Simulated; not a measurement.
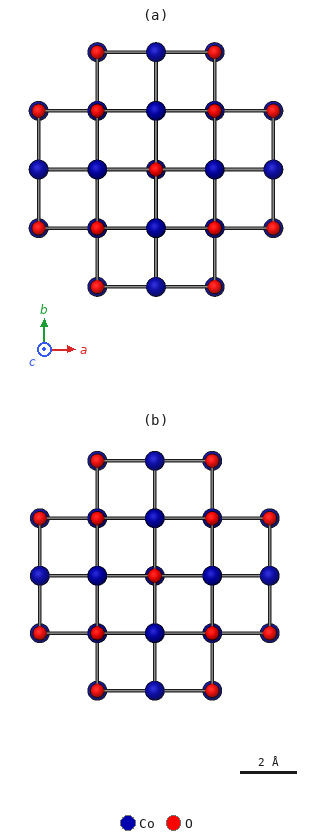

The structure of crystalline CoO (set up in Fm-3m) (coarse preliminary run) before (top) and after (bottom) a relaxation, at one scale.

The picture is a ball-and-stick view of the conventional cell (4 times the calculation's cell), seen along the c axis. Lengths and directions refer to the drawn axes.

The calculation used DFT PBEsol, scalar-relativistic, plane waves, PAW.

Input
```yaml
crystal:
  lattice:
    - [0.0, -2.1315, -2.1315]
    - [2.1315, 0.0, -2.1315]
    - [2.1315, -2.1315, 0.0]
  atoms:
    - { symbol: Co, position: [0.0, 0.0, 0.0], spin: 2.74 }
    - { symbol: O, position: [0.5, 0.5, 0.5], spin: 0.37 }
basis:
  ecutwfc: 420
kpoints:
  mp_grid: { grid: [8, 8, 8] }
hamiltonian:
  xc: pbesol
scf:
  occupations: { method: gaussian, width: 0.1 }
output:
  forces: true
  stress: true
  eigenvalues: true
  populations: true
magnetization:
  spin_polarized: true
relax:
  adjacent_minimum: "off"
  f_tol: 0.05
  max_steps: 80
  cell: { stress_tol: 0.5 }
```

Launched with:
```bash
dft run input.yaml --threads 2 --pin off --max-ram 5120MiB --backend cpu --events-out ev --progress --plain --runs-dir out
```

> What changed between the two?

After 3 accepted moves (4 points after the start) the energy has fallen by 22.8 meV per atom. All forces vanish by symmetry, so only the cell relaxes. Pressure: −11.08 GPa at the start and −0.45 GPa at the end. The SCF was repeated once at an unchanged geometry on a basis and grid sized afresh for the cell, which shifted the energy by 2.1 meV per atom at most. No atom moves by more than 0.005 Å relative to the cell. Cell: a = b = c 4.263 → 4.175 Å (−2.1 %). Volume −6.1 %. Near-neighbour distances that change, for instance: Co1–O2 2.131 → 2.087 Å. The space group stays Fm-3m (No. 225).

A run of the PBEsol cell relaxation behind this (2 atoms in its input) needed 4.3 s (wall time) on 2 threads of Arm Neoverse V2, with a peak memory of 0.29 GiB. The host was shared, and the program was a development build.
